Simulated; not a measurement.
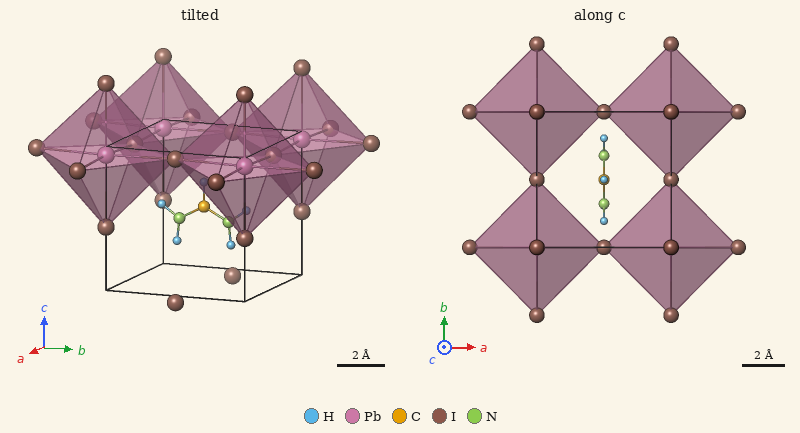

An orthographic polyhedral view of the structure, slightly off an axis and along the c axis. One conventional unit cell is framed, with atoms on its boundary repeated. Some neighbours outside the box are added.

H5PbC I3N2, space group Pmm2 (No. 25), a = 6.461 Å, b = 6.528 Å, c = 6.358 Å, α = 90.00°, β = 90.00°, γ = 90.00°. Source of the structure: a structure listed in the Materials Project. Earlier steps of the study may have refined or changed the cell and positions. The program was used for an electronic-structure calculation on it.

This one geometry was computed with an electronic-structure code (DFT, plane waves, PAW) at five levels of theory: PBE, PBE0, r2SCAN, HSE06 and PBE with spin-orbit coupling. It was relaxed beforehand with r2SCAN.

**How does the band gap change with the level of theory?**

PBE with spin-orbit coupling: a gap of 0.24 eV, direct; PBE: a gap of 1.42 eV, direct; r2SCAN: a gap of 1.74 eV, direct; HSE06: a gap of 1.98 eV, direct; PBE0: a gap of 2.66 eV, direct.

**Collect the results in a table.**

| level | cutoff (eV) | k-mesh of the run's cell | gap (eV) | pressure (GPa) |
| --- | --- | --- | --- | --- |
| PBE | 420 | 4×4×4 | 1.42 | 1.1 |
| PBE0 | 420 | 2×2×2 | 2.66 | 0.8 |
| r2SCAN | 500 | 4×4×4 | 1.74 | 0.0 |
| HSE06 | 420 | 2×2×2 | 1.98 | 0.8 |
| PBE with spin-orbit coupling | 420 | 4×4×4 | 0.24 | 1.1 |

Gaps are taken on the k-mesh, the band path or extra points of each run.

Time and hardware: 5 timed runs behind this (inputs of 12 atoms) took 33 to 81 s of wall time each (median 39 s), on one NVIDIA H100 GPU, with 2 threads of AMD EPYC 7R13 (Zen 3). Of these: r2SCAN single point, 33 s; PBE band structure, 39 s; HSE06 single point, 78 s; PBE0 single point, 81 s. The times give a sense of scale, and aren't a controlled comparison. The hosts were shared with other jobs. The program was a development build.
